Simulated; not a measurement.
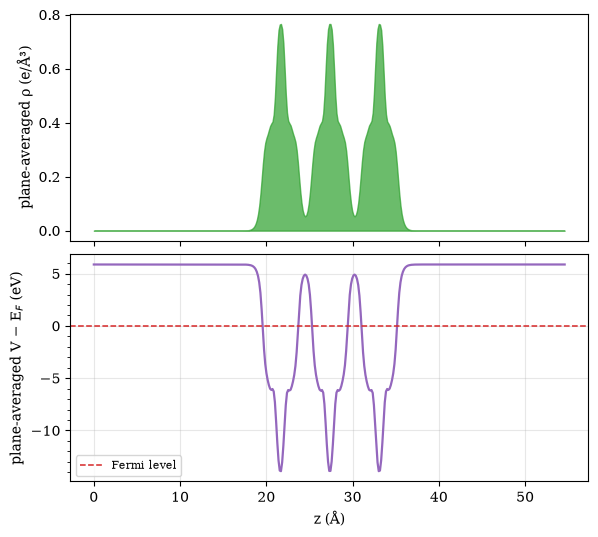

The picture shows: ZrS₂ (slab). Plane average of the electrostatic potential (local pseudopotential plus Hartree) felt by an electron and of the valence charge density (pseudo) across the slab.

The calculation used an electronic-structure code, DFT PBE+D3(BJ), scalar-relativistic, plane waves, PAW.

The density is the valence pseudo-density of a PAW calculation; it isn't the true density close to the nuclei.

Q: How far above the Fermi level of the calculation is the vacuum level?

A: 5.9 eV. The slab has a gap, so where the Fermi level lies in it, or at its edge, is a convention, and this isn't a work function in the metallic sense.

Q: What are the slab's thickness and the vacuum gap?

A: The outermost nuclei are 14.4 Å apart, in 9 atomic planes; the rest of the cell's height, 40.3 Å, is vacuum.

A run of the PBE+D3(BJ) cell relaxation behind this (9 atoms in its input) took 68 s (wall time) on 2 threads of Arm Neoverse V1, with a peak memory of 0.98 GiB. The host was shared, and the program was a development build.
